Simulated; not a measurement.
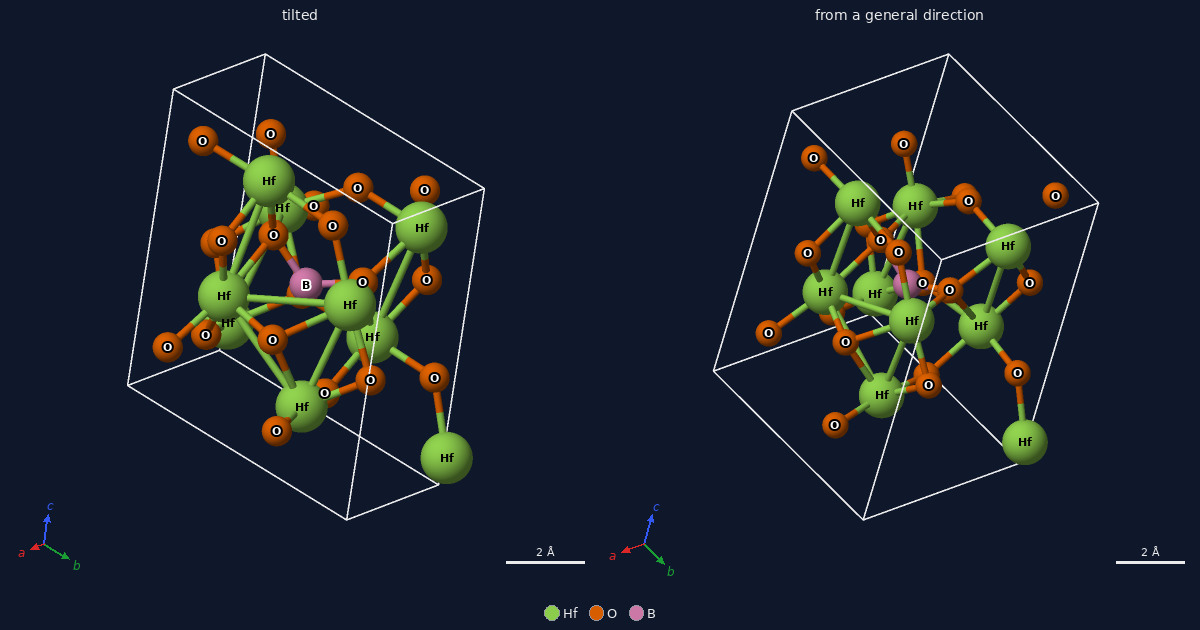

We look at a ball-and-stick model of the crystal slightly off an axis and from a general direction. Thin lines show the supercell, with boundary atoms drawn in all their periodic places. The host is HfO$_{2}$, in a cell of 24 sites, and the cell carries a charge of +1.

Question: Identify the point defect.

Answer: An interstitial boron atom. It is bonded to three O in a trigonal pyramidal arrangement at about 1.5 Å. Not all metal-metal contacts are counted.

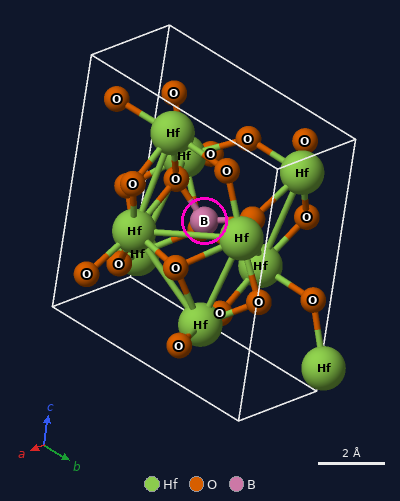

The same cell with a ring at the defect's site.

The atoms were relaxed in the host's cell with DFT PBEsol, scalar-relativistic, plane waves, PAW.

Timing: a run of the PBEsol relaxation behind this (25 atoms in its input) took 4.5 min on 4 threads of Intel Xeon Platinum 8259CL (Skylake/Cascade Lake), with a peak memory of 1.6 GiB. The machine was shared with other jobs. The program was a development build.
